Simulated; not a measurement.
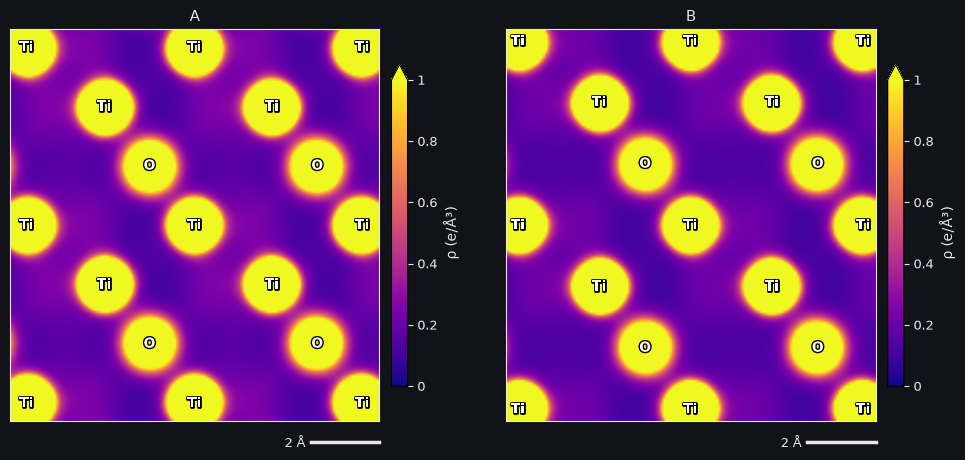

Ti₂O. The valence charge density (pseudo) of two cells that differ in size, on the (110) plane of each (indices in the axes of the calculation cell), at one length scale and on one colour scale; one has 12.6 and the other 13.9 Å³ an atom.

Theory: DFT PBE+U, scalar-relativistic, plane waves, PAW.

Core electrons are frozen (PAW), and the valence fields are smoothed inside the atomic spheres.

Which panel shows the smaller cell, and what does the compression change?

Panel A is the smaller cell, by 9 % in volume. From the larger cell to the smaller, the shortest Ti–O contact goes from 2.23 to 2.17 Å, and the density at its midpoint from 0.34 to 0.39 e/Å³; the pressure goes from −13 to 0.0 GPa.

Cost: two timed runs behind this (inputs of 3 atoms) took 47 s of wall time each, on one thread of Intel Xeon 6975P-C (Granite Rapids). The hosts were shared with other jobs. The program was a development build.
